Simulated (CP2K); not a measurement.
**A series of single points on GaAs**

System: GaAs (Imm2, 2 atoms in the cell).
Method: Kohn-Sham DFT of a periodic cell, PBE, GTH-PBE with UZH-TZVP basis, no spin polarisation (CP2K 2026.2).

The 6 runs differ only in the geometry, by an even scaling of the cell at fixed fractional positions. The structure derives from a Materials Project entry.

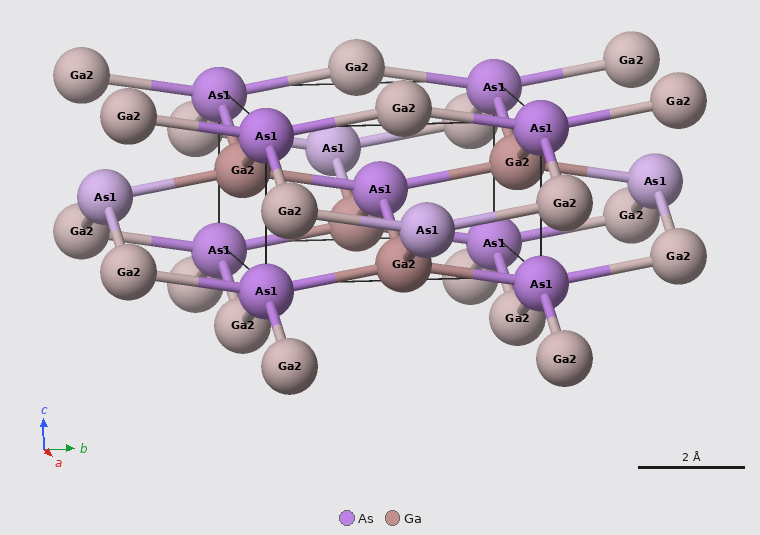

Figure 1. The structure of run 4 (ball-and-stick view of the cell 2 times as large as that of the calculation, set on its symmetry axes, seen slightly off an axis; neighbours outside the cell are drawn fainter; atoms are numbered from 1 in the order of the input).

## Input of run 4
```
&GLOBAL
  PROJECT gaas_eos
  RUN_TYPE ENERGY_FORCE
  PRINT_LEVEL LOW
&END GLOBAL
&FORCE_EVAL
  METHOD QS
  STRESS_TENSOR ANALYTICAL
  &DFT
    BASIS_SET_FILE_NAME BASIS_MOLOPT_UZH
    POTENTIAL_FILE_NAME POTENTIAL_UZH
    WFN_RESTART_FILE_NAME previous-RESTART.kp
    &MGRID
      CUTOFF 450
      REL_CUTOFF 60
      NGRIDS 4
    &END MGRID
    &QS
      METHOD GPW
      EPS_DEFAULT 1.0E-10
    &END QS
    &KPOINTS
      SCHEME MONKHORST-PACK 10 10 10
      GAMMA_CENTERED T
      SYMMETRY T
      SYMMETRY_BACKEND SPGLIB
    &END KPOINTS
    &SCF
      SCF_GUESS RESTART
      EPS_SCF 1.0E-6
      MAX_SCF 100
      ADDED_MOS 10
      CHOLESKY OFF
      EPS_EIGVAL 1.0E-7
      &DIAGONALIZATION ON
        ALGORITHM STANDARD
      &END DIAGONALIZATION
      &MIXING ON
        METHOD BROYDEN_MIXING
        ALPHA 0.4
        BETA 1.5
        NBUFFER 8
      &END MIXING
      &SMEAR ON
        METHOD FERMI_DIRAC
        ELECTRONIC_TEMPERATURE 580.23
      &END SMEAR
    &END SCF
    &XC
      &XC_FUNCTIONAL
        &GGA_X_PBE
        &END GGA_X_PBE
        &GGA_C_PBE
        &END GGA_C_PBE
      &END XC_FUNCTIONAL
    &END XC
    &PRINT
      &KPOINTS ON
      &END KPOINTS
      &MULLIKEN ON
      &END MULLIKEN
      &MO ON
        ENERGIES T
        OCCUPATION_NUMBERS T
        &EACH
          QS_SCF 0
        &END EACH
        ADD_LAST NUMERIC
      &END MO
    &END PRINT
  &END DFT
  &SUBSYS
    &CELL
      A 3.9337350841 0.0000000000 0.0000000000
      B -2.7979045057 2.7651405189 0.0000000000
      C -0.3656728934 -1.4656449155 3.6321398692
      PERIODIC XYZ
    &END CELL
    &COORD
      SCALED
      As  0.9524160000 0.9524160000 0.0000000000
      Ga  0.6020630000 0.1020630000 0.5000000000
    &END COORD
    &KIND As
      BASIS_SET TZVP-MOLOPT-PBE-GTH-q5
      POTENTIAL GTH-PBE-q5
    &END KIND
    &KIND Ga
      BASIS_SET TZVP-MOLOPT-PBE-GTH-q13
      POTENTIAL GTH-PBE-q13
    &END KIND
    &PRINT
      &ATOMIC_COORDINATES ON
      &END ATOMIC_COORDINATES
      &CELL ON
      &END CELL
    &END PRINT
  &END SUBSYS
  &PRINT
    &FORCES ON
    &END FORCES
    &STRESS_TENSOR ON
    &END STRESS_TENSOR
  &END PRINT
&END FORCE_EVAL
```

Command:
```bash
OMP_NUM_THREADS=1 cp2k.psmp -i gaas_eos.inp -o gaas_eos.out
```

Lattice vectors (Å) and fractional positions of run 4:
```
   3.933735    0.000000    0.000000
  -2.797905    2.765141    0.000000
  -0.365673   -1.465645    3.632140
As  0.952416  0.952416  0.000000
Ga  0.602063  0.102063  0.500000
```

Run 2 differs from it as follows:
```diff
-      A 3.9337350841 0.0000000000 0.0000000000
-      B -2.7979045057 2.7651405189 0.0000000000
-      C -0.3656728934 -1.4656449155 3.6321398692
+      A 3.8550391799 0.0000000000 0.0000000000
+      B -2.7419313351 2.7098228046 0.0000000000
+      C -0.3583574645 -1.4363241175 3.5594774948
```

## Results, with one run withheld

| run | volume per atom (Å³) | free energy per atom, from the lowest run given (meV) | pressure (GPa) |
| --- | --- | --- | --- |
| 1 | 18.205 | 19.43 | 5.17 |
| 2 | 18.592 | ? | ? |
| 3 | 18.979 | 2.63 | 1.90 |
| 4 | 19.754 | 0.00 | −0.72 |
| 5 | 20.141 | 3.10 | −1.82 |
| 6 | 20.529 | 8.70 | −2.80 |

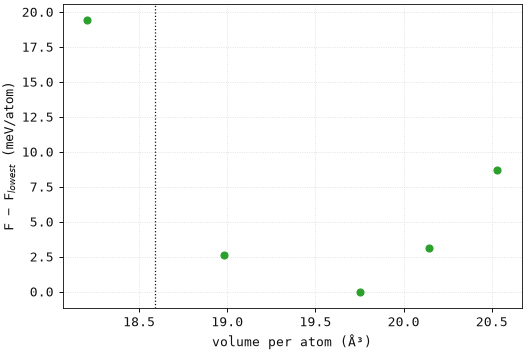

Figure 2. Free energy per atom of the runs given; the dotted line marks run 2.

What should run 2 give?

A cubic polynomial in V^(−2/3) (the Birch–Murnaghan form), fitted to the 5 runs given, misses them by at most 0.01 meV per atom. With x = V^(−2/3) − 0.13807 Å⁻², it reads F = −0.50331 + 135.71 x + 4.53e+05 x² + 1.2099e+06 x³ (meV per atom). At run 2 it gives 9.05 meV per atom, and the run itself gives 9.06. The slope of the fit gives a pressure −dF/dV of 3.45 GPa there, and the run prints 3.44 GPa. The fit has its minimum at 19.524 Å³ per atom, where V d²F/dV² gives 62.8 GPa. Cell shape and fractional positions are held, so this is the stiffness under even scaling; the relaxed bulk modulus wasn't computed.

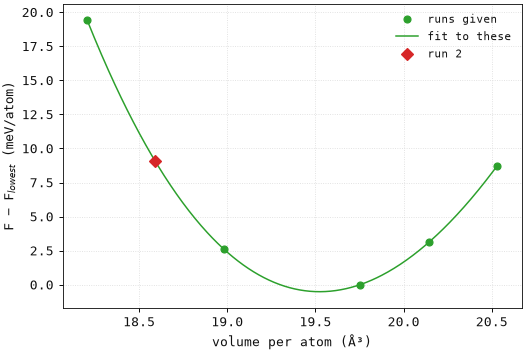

Figure 3. The fit and the withheld run.

## Some lines of the output (run 2)
```
[...]
 CELL_REF| Volume [angstrom^3]:                                        37.183986
                        Smear method:                                FERMI_DIRAC
  Step     Update method      Time    Convergence         Total energy    Change
  Fermi energy:                                                 0.23915724201558
  Total energy:                                               -80.90631972351541
  Total energy (extrapolated to T->0):                        -80.90614766508479
 MO| E(Fermi):            0.239157 a.u.          6.507800 eV
 MO| Band gap:            0.067315 a.u.          1.831737 eV
 MO| Band gap:            0.102344 a.u.          2.784912 eV
 MO| Band gap:            0.133881 a.u.          3.643092 eV
 MO| Band gap:            0.090886 a.u.          2.473129 eV
 MO| Band gap:            0.051567 a.u.          1.403201 eV
 MO| Band gap:            0.036021 a.u.          0.980186 eV
 MO| Band gap:            0.033935 a.u.          0.923407 eV
```

Cost: 6 timed runs behind this (PBE single point; inputs of 2 atoms) needed 47 to 82 s of wall time each (median 64 s), on one thread of Arm Neoverse V2. The hosts were shared with other jobs, which can slow a run.
